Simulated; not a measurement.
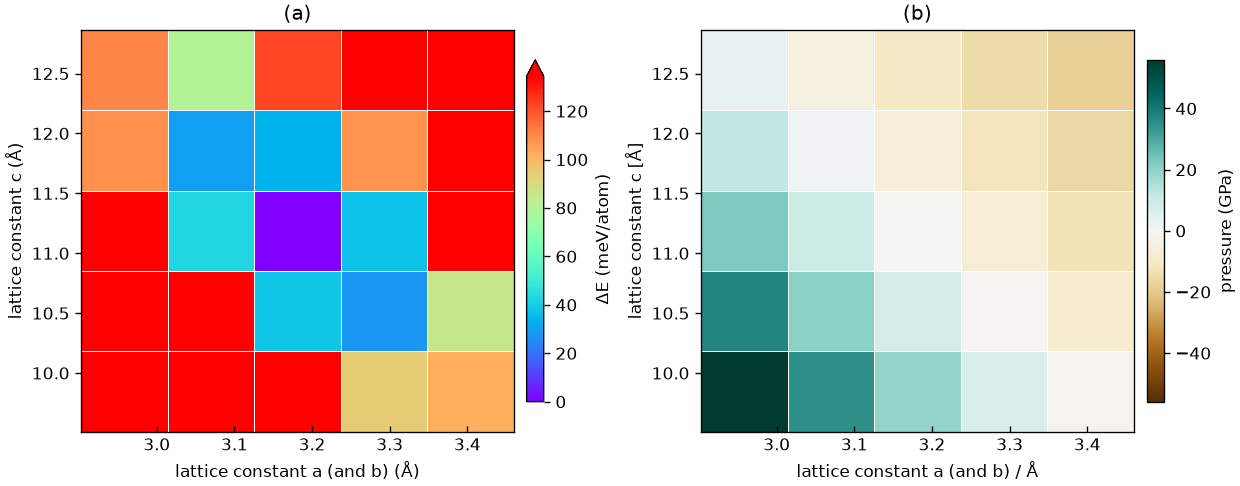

Hf₂Cu (I4/mmm, No. 139; 3 atoms in the cell). The energy is mapped over the lattice constants a and c of the conventional cell. First axis: lattice constant a (and b). Second axis: lattice constant c. Nothing is relaxed (fractional coordinates fixed). Grid: 5 × 5 points. Points are written as (first, second). Energies: meV/atom, counted from the lowest grid point. These are results of DFT PBE, scalar-relativistic, plane waves, PAW, not measurements. Settings: cutoff 520 eV, k-mesh 18×18×18, cold smearing 0.2 eV, no spin polarisation.

Panel (a) is the energy and panel (b) the computed pressure on the same grid.

In the figure: one coloured cell a grid point, one colour for all values above the top of the scale.

How does the pressure vary over the map, and what is it at the lowest grid point?

It runs from −18 GPa at (3.404 Å, 12.53 Å) to 56 GPa at (2.959 Å, 9.84 Å). At the lowest grid point, (3.181 Å, 11.19 Å), it is 0 GPa.

Cost: the run behind this (3 atoms in its input) took 14 min on 2 threads of Arm Neoverse V2. Launch command: `dft run input.yaml --threads 2 --pin off --max-ram 4096MiB --backend cpu --events-out ev --progress --plain --runs-dir out`. The host was shared, so the time is rough. The program was a development build.
